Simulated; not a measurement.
# Single-point calculation of WO$_{2}$

System: WO$_{2}$ (P4₂/mnm, 6 atoms in the cell).
Method: DFT LDA, scalar-relativistic, plane waves, PAW, PAW set soft_1, no spin polarisation.

The structure derives from an entry of the Crystallography Open Database. Figures and captions count atoms from 1; the log counts them from 0 in places.

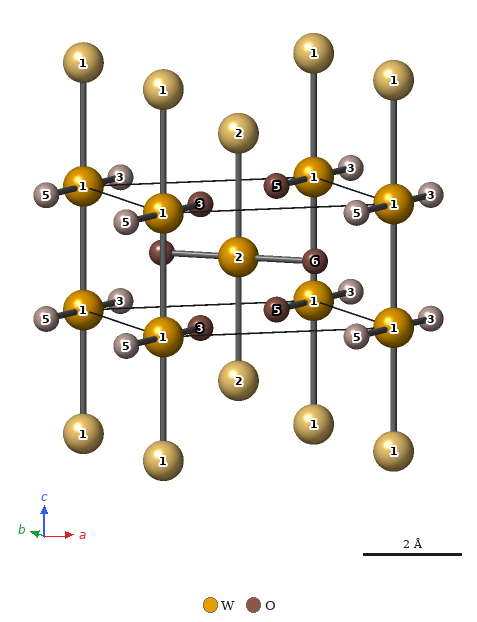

**Figure 1.** The structure (ball-and-stick view of the cell of the calculation, seen slightly off an axis; neighbours outside the cell are drawn fainter; atoms are numbered from 1 in the order of the input).

Input
```yaml
crystal:
  lattice:
    - [5.0109068591, 0.0, 0.0]
    - [0.0, 5.0109068591, 0.0]
    - [0.0, 0.0, 2.560573405]
  atoms:
    - { symbol: W, position: [0.0, 0.0, 0.0] }
    - { symbol: W, position: [0.5, 0.5, 0.5] }
    - { symbol: O, position: [0.2467615407, 0.2467615407, 0.0] }
    - { symbol: O, position: [0.2532384593, 0.7467615407, 0.5] }
    - { symbol: O, position: [0.7532384593, 0.7532384593, 0.0] }
    - { symbol: O, position: [0.7467615407, 0.2532384593, 0.5] }
basis:
  ecutwfc: 520.0
kpoints:
  mp_grid: { grid: [8, 8, 14] }
hamiltonian:
  xc: lda
  pseudopotentials: { kind: paw, paw: { folder: soft_1 } }
scf:
  occupations: { method: gaussian, width: 0.15 }
output:
  forces: true
  stress: true
  eigenvalues: true
  write_density: true
  write_potential: true
  elf: true
  volumetric_format: npy
```

Machine: 4 threads of Arm Neoverse V2, 24 GiB of memory available, shared host.

Launched with:
```bash
dft run input.yaml --threads 4 --pin off --max-ram 8192MiB --backend cpu --events-out ev --progress --plain --runs-dir out
```

Log
```
Warning: [file] the record states the generating functional pbe (its physics header spells it `PBE`), which answers neither for hamiltonian.xc's functional nor for the lda family's — results may be inconsistent (PPs are generated against a specific XC)
Warning: [file] the record states the generating functional pbe (its physics header spells it `PBE`), which answers neither for hamiltonian.xc's functional nor for the lda family's — results may be inconsistent (PPs are generated against a specific XC)
Engine: dft, aarch64-unknown-linux-gnu
Pseudopotentials: kind: paw
Pseudopotential: W, paw, valence charge 14, recommended cutoff 420 eV (normal), [file]
Pseudopotential: O, paw, valence charge 6, recommended cutoff 420 eV (normal), [file]
Functional definition: SPW92
  exchange = slater_x
  correlation = pw_c
Crystal: 6 atoms, lattice volume = 64.294 Å³
Basis set: ecut = 520 eV, 1741 PW (Γ)
Bands: 32, of which v1, the nominal top of the filled ones, is band 26 counted from 1 (25 counted from 0)
Symmetry: 16 space group operations
Space group: P42/mnm (ITA 136), of the structure as read, at distance tolerance 4.0e-5 Å
k-points: 120 of 896
Non-local potential: W, projectors of the file, l = 0: 3, l = 1: 2, l = 2: 2, l = 3: 1
Non-local potential: O, projectors of the file, l = 0: 2, l = 1: 2, l = 2: 1
PAW form: soft (Blöchl's): semilocal exchange-correlation on the pseudo side does not see the compensation charge
PAW frozen core: W, regenerated for the run's functional, and the local potential with it (the file was generated under x = pbe(κ = 0.804, μ = 0.2195149727645171), c = pbe(β = 0.06672455060314922))
PAW frozen core: O, regenerated for the run's functional, and the local potential with it (the file was generated under x = pbe(κ = 0.804, μ = 0.2195149727645171), c = pbe(β = 0.06672455060314922))
PAW one-centre angular grid: W, 590 points (default); XC on 64 Gauss nodes
PAW one-centre angular grid: O, 110 points (default); XC on 64 Gauss nodes
Initial density: superposition of atomic densities (chi_scale 0.1, normalization cell, long waves kept (reshape's long-wave potential 0.00 eV rms))
Initial wavefunctions: pseudopotential atomic-orbital guess
Functional: x = slater, c = lda
SCF iter   1: F=—  HF=-22482.100483 eV  |F-HF|=—  |Δ(HF+E_count)|=         —  Δρ=9.25e-2  dr2=3.99e0  ethr=3.10e-3  ⟨swp⟩=5.4  Hψ=16066  notcnv=0
preconditioner: auto → Kerker (q_TF=auto, 2.633 Å⁻¹)  [metal: Δε(μ)=0.017 eV  Ē_g=11.538 eV  σ=0.150 eV  W_gap=0.06  n_scr=14 (ndim 8)  ℏωp=27.8 eV  f_vac=0.000  D(μ)=0.91/eV (n_scr^D=4)]
SCF iter   2: F=—  HF=-22481.221661 eV  |F-HF|=—  |Δ(HF+E_count)|=   8.79e-1  Δρ=4.27e-2  dr2=9.03e-1  ethr=3.10e-3  ⟨swp⟩=2.0  Hψ=7106  notcnv=0  defer=149
SCF iter   3: F=—  HF=-22480.974431 eV  |F-HF|=—  |Δ(HF+E_count)|=   2.47e-1  Δρ=1.78e-2  dr2=2.59e-1  ethr=1.74e-3  ⟨swp⟩=2.2  Hψ=4517  notcnv=0  defer=149
SCF iter   4: F=—  HF=-22480.894145 eV  |F-HF|=—  |Δ(HF+E_count)|=   8.03e-2  Δρ=4.82e-3  dr2=2.86e-2  ethr=4.97e-4  ⟨swp⟩=2.7  Hψ=6372  notcnv=0  defer=149
SCF iter   5: F=—  HF=-22480.886801 eV  |F-HF|=—  |Δ(HF+E_count)|=   7.34e-3  Δρ=1.16e-3  dr2=9.98e-4  ethr=5.49e-5  ⟨swp⟩=2.7  Hψ=6851  notcnv=0  defer=143
SCF iter   6: F=—  HF=-22480.886864 eV  |F-HF|=—  |Δ(HF+E_count)|=   6.34e-5  Δρ=3.18e-4  dr2=6.28e-5  ethr=1.92e-6  ⟨swp⟩=2.7  Hψ=6082  notcnv=0  defer=143
SCF iter   7: F=—  HF=-22480.886887 eV  |F-HF|=—  |Δ(HF+E_count)|=   2.26e-5  Δρ=5.80e-5  dr2=1.90e-6  ethr=1.21e-7  ⟨swp⟩=2.2  Hψ=5058  notcnv=0  defer=143
SCF iter   8: F=-22480.886887 eV  HF=-22480.886887 eV  |F-HF|=2.77e-9  |Δ(HF+E_count)|=   5.32e-7  Δρ=7.98e-6  dr2=2.53e-8  ethr=1.92e-10  ⟨swp⟩=11.4  Hψ=28070  notcnv=0
SCF 1 converged in 8 iterations: F = -22480.886887 eV  dr2 = 2.53e-8
  greatest PAW one-centre occupation: 0.999 electrons in one spin orbital (limit 2), on the W atom at site 1 (counted from 0), in its partial waves of l = 0
```

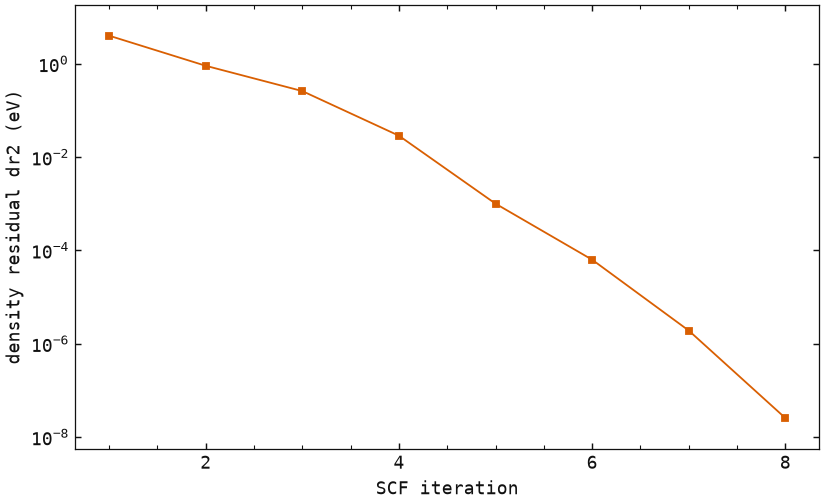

**Figure 2.** Convergence of the self-consistent field: density residual dr2 against the SCF iteration. The residual falls at every step.

```
SCF converged after 8 iterations
Free energy (F): -22480.886887 eV
Harris-Foulkes:  -22480.886887 eV  (|F-HF|=2.77e-9)
Internal energy: -22480.871053 eV  (E = F + TS)
E sigma→0 (E₀):  -22480.878970 eV
Entropy (-TS):   -0.015834 eV (-2.639 meV/atom)
Fermi energy:    14.824284 eV
--- Per-component energies (eV) ---
  E_band       = -338.144996
  E_kinetic    = 1526.080222
  E_local      = -3020.901473  (includes V_loc(G=0)·N_el)
  E_nonlocal   = 182.862012
  E_hartree    = 1156.979080
  E_xc         = -813.124839
  E_vxc        = -824.584651  (∫ρ·V_xc dr)
  E_paw        = -17258.935733  (= ΣΔE_a)
  E_vpaw       = -515.559281  (= ΣTr[D̂ρ^β])
  E_aug_tail   = 0.000970  (compensation charges beyond the density's cutoff)
  E_ewald      = -4254.785477
  E_core_change = 0.954185  (= ΣΔE_core)
  E_smearing   = -0.015834  (= −TS)
  E_closure    = -0.000000  (closes the sum)
  Σ components = -22480.886887   (vs F -22480.886887, Δ=0.00e0)
--- Forces (eV/Å), atoms counted from 1 ---
  atom   1  W      0.00000000    -0.00000000     0.00000000
  atom   2  W     -0.00000000     0.00000000     0.00000000
  atom   3  O      5.81160815     5.81160815     0.00000000
  atom   4  O     -5.81160815     5.81160815     0.00000000
  atom   5  O     -5.81160815    -5.81160815     0.00000000
  atom   6  O      5.81160815    -5.81160815     0.00000000
  max |Σ_I F_I| component: 1.78e-15 eV/Å
--- Stress (GPa, compression-positive) ---
       30.766143       0.000000       0.000000
        0.000000      30.766143       0.000000
        0.000000       0.000000      13.903125
  P = ⅓ Tr σ = 25.1451 GPa (251.451 kbar)
--- Band table (eV; the first three rows and the last of 120) ---
  k-point 0: bands = ["-60.7988", "-60.7962", "-25.7712", "-25.7712", "-25.1530", "-25.1530", "-24.0746", "-24.0550", "-6.9902", "-6.0808", "-4.4780", "-4.4780", "4.5978", "4.8568", "5.3668", "8.8653", "8.8653", "9.7375", "9.7379", "9.7379", "10.4134", "10.6513", "10.6513", "10.7407", "11.0112", "11.6222", "14.2928", "16.3562", "16.3562", "17.6048", "17.9720", "18.6084"]
  k-point 1: bands = ["-60.7922", "-60.7897", "-25.7616", "-25.7616", "-25.1421", "-25.1421", "-24.1615", "-24.1429", "-6.9310", "-6.0435", "-4.4646", "-4.4646", "4.6863", "4.9770", "5.4430", "8.7080", "8.7080", "9.6687", "9.6687", "9.7617", "10.5904", "10.5904", "10.6671", "10.7058", "11.0235", "11.3660", "14.3586", "16.2061", "16.2061", "17.6683", "18.1953", "18.5824"]
  k-point 2: bands = ["-60.7738", "-60.7715", "-25.7345", "-25.7345", "-25.1114", "-25.1114", "-24.4001", "-24.3841", "-6.7624", "-5.9384", "-4.4271", "-4.4271", "4.9160", "5.2900", "5.6684", "8.2515", "8.2515", "9.4412", "9.5200", "9.5200", "10.4053", "10.4053", "10.5824", "10.5941", "11.5590", "11.5730", "14.5527", "15.8955", "15.8955", "17.7990", "18.4989", "18.7476"]
  k-point 119: bands = ["-60.6646", "-60.6646", "-25.6743", "-25.6743", "-25.5742", "-25.5742", "-24.9278", "-24.9278", "-5.4253", "-5.4253", "-4.2710", "-4.2710", "5.7325", "5.7325", "6.3241", "6.3241", "7.0311", "7.0311", "7.8063", "7.8063", "9.0093", "9.0093", "10.6273", "10.6273", "14.5247", "14.5247", "16.3941", "16.3941", "17.4363", "17.4363", "17.6915", "17.6915"]
```

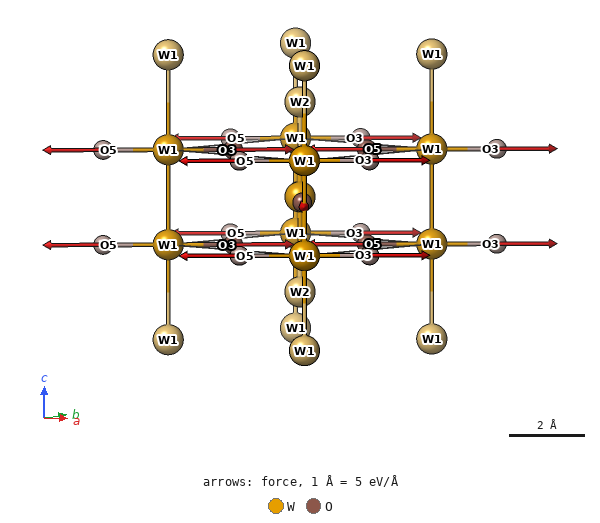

**Figure 3.** Forces on the atoms as red arrows (ball-and-stick view of the cell of the calculation, seen at an oblique angle; neighbours outside the cell are drawn fainter; atoms are numbered from 1 in the order of the input). The largest act on all 4 O atoms (8.22 eV/Å). The geometry is not a stationary point of this energy.

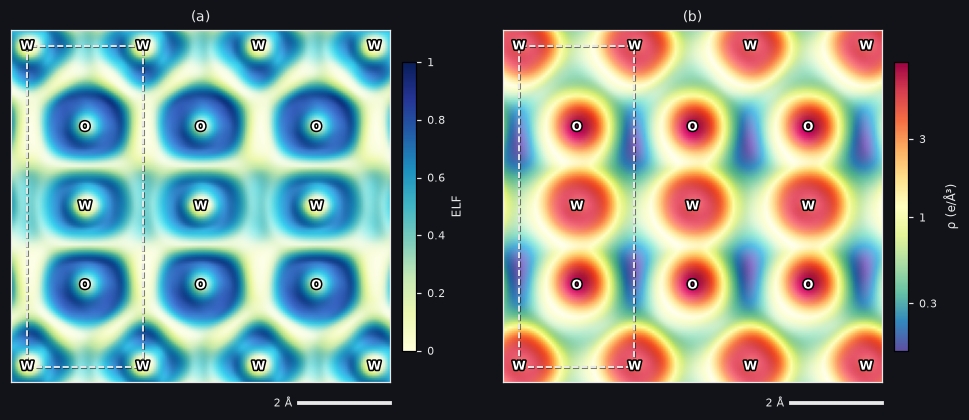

**Figure 4.** (a) ELF; (b) valence pseudo-density on the (110) plane of the conventional cell. Atoms in the plane: W and O. W–O (1.75 Å): the density is about 1.5 e/Å³ at the midpoint; the ELF peaks at about 0.80 in the valence shell of O, 0.5 Å from its nucleus, and drops to about 0.25 between the two atoms (a polar contact without a shared pair, in a metal). W–W (2.56 Å): ρ is about 0.61 e/Å³ halfway; the ELF is about 0.45 at the midpoint (no localised pair between them). Away from the nuclei the density in this plane falls to 0.15 e/Å³ at its lowest. The strong features right at W lie inside the PAW spheres (semicore, d or f shells) and say nothing about bonding. Core electrons are frozen (PAW), so the fields are smoothed inside the atomic spheres.

Results in brief

| quantity | value |
| --- | --- |
| outcome | converged |
| space group (tolerance 0.01 Å) | P4₂/mnm (136) |
| electrons treated | 52 |
| free energy | −22480.8869 eV |
| Fermi energy | 14.824 eV |
| gap on the k-point mesh | none (metallic) |
| pressure | 25.15 GPa |
| largest force (length of the vector) | 8.219 eV/Å |
| wall time | 5.3 s (CPU time 20 s) |
| peak memory | 0.53 GiB |

Warnings of the run: the PAW datasets were made with another functional. Spin–orbit coupling is left out, which matters for W.
